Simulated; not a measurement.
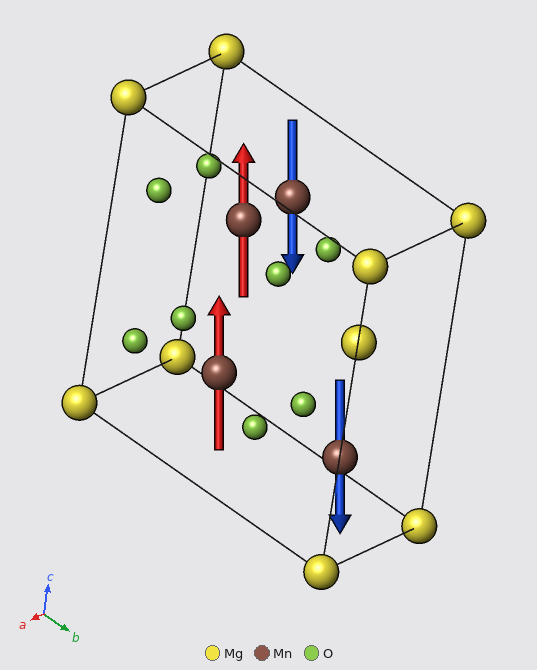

Drawn in the spheres-only manner and seen slightly off an axis. The cell (the run's own, in a reduced setting) is outlined; an atom on or near a face, edge or corner is repeated at each equivalent position. Arrows are the site magnetic moments above 0.25 μB (those induced on non-metal atoms are left out); longer means larger, and red and blue are up and down (without spin-orbit coupling the axis itself is arbitrary).

This is the lowest state found for MgMn₂O₄. Electronic-structure method: DFT, PAW plane waves, LDA. Parameters: 420 eV cutoff, k-points about 0.31 Å⁻¹ apart, Fermi-Dirac smearing of 0.1 eV, collinear spins.

Q: What is the magnetic arrangement?

A: Antiferromagnetic (within this cell). Site moments: 2 Mn +3.1 μB and 2 Mn −3.1 μB. The net spin moment of the whole cell is 0.0 μB.

Shown is a structure as deposited in the Crystallography Open Database, scaled to 96.8 % of the listed volume, as it stood before any relaxation. A calculation with the program used it as input.

At this level of theory the cell isn't at rest (stretched, at -9 GPa and force components up to 3.2 eV/Å), so its distances can differ from those at equilibrium, the more so the softer the solid, and its magnetic state may change on relaxation.

Time and hardware: the run behind this (14 atoms in its input) needed 84 s on 2 threads (processor not recorded). The program was a development build.
